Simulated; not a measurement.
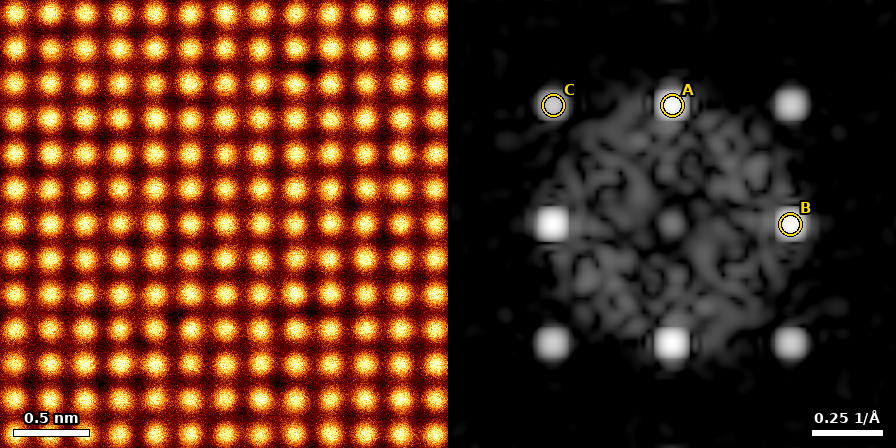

HAADF-like image of a crystal. The image is simulated as a sum over atoms of Z^1.7, blurred by a 1.24 Å probe (no channelling). The display is stretched by a gamma of 0.8; percentages refer to the linear signal. Shot noise and the speckle of an amorphous layer were added.

The right panel is the modulus of the image's Fourier transform on a logarithmic scale.

### Which lattice spacings do the marked spots stand for, and what angle do A and B enclose?

A: 2.3 Å, B: 2.3 Å, C: 1.7 Å; A and B enclose about 90°.

The crystal is Ta (Im-3m, No. 229) along [001]; the spots are (1 -1 0), (-1 -1 0) and (200). Atomic positions: coordinates from a relaxation with DFT PBE, scalar-relativistic, plane waves, PAW.

Run time: the PBE cell relaxation behind this took 25 s of wall time on one thread (processor not recorded). The program was a development build.
